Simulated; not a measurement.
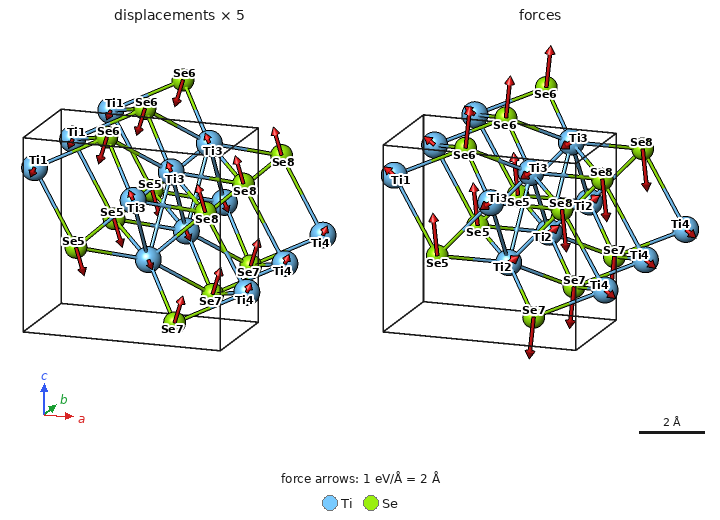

Left: a symmetric starting cell of TiSe, with red arrows for the displacements applied to it (without the part that the change of the cell carries along). Right: the displaced structure with the computed forces. Besides, the cell is strained by +6.0 % along b, −2.2 % along a, −3.8 % along c (volume −0.3 %). A ball-and-stick model of the cell of the calculation, repeated 1 × 3 × 1 with one cell outlined, seen slightly off an axis.

Level of theory: DFT PBEsol, scalar-relativistic, plane waves, PAW. (plane-wave cutoff 420 eV; k-point mesh 6 × 10 × 6; occupations gaussian; smearing width 0.1 eV; no spin polarisation)

Where do the forces point?

Atoms are displaced by up to 0.19 Å (root mean square over those that move 0.14 Å) relative to the cell: Se5 0.19 Å along [1 0 −3], Ti1 0.07 Å along [−1 0 −2]. No relaxation follows. The starting cell wasn't computed here and needn't be at equilibrium, so the pressure needn't be due to the change alone. The pressure is −3.0 GPa (not all of it need come from the change, since the unchanged cell can be under pressure at this level too). The principal stresses (compression positive) are −1.1 GPa along a, −1.6 GPa along c, −6.2 GPa along b. The largest forces, 0.7 eV/Å, act on Se5, Se6, Se7 and Se8; on Se5 it points roughly along +c. The forces mostly point back along the displacements (cosine −0.90). Near-neighbour distances before and after: Ti–Ti 2.943 → 3.039 Å, Se–Ti 2.704 → 2.624 Å, Se–Ti 2.780 → 2.827 Å, Se–Ti 2.517 → 2.556 Å. The space group stays Pnma (No. 62).

Run time: the PBEsol single point behind this (8 atoms in its input) needed 62 s on one thread of AMD EPYC 7R43 (Zen 3), with a peak memory of 0.9 GiB. Launch command: `dft run input.yaml --threads 1 --pin off --max-ram 2560MiB --backend cpu --events-out ev --progress --plain --runs-dir out`. The host was shared, so the time is rough. The program was a development build.
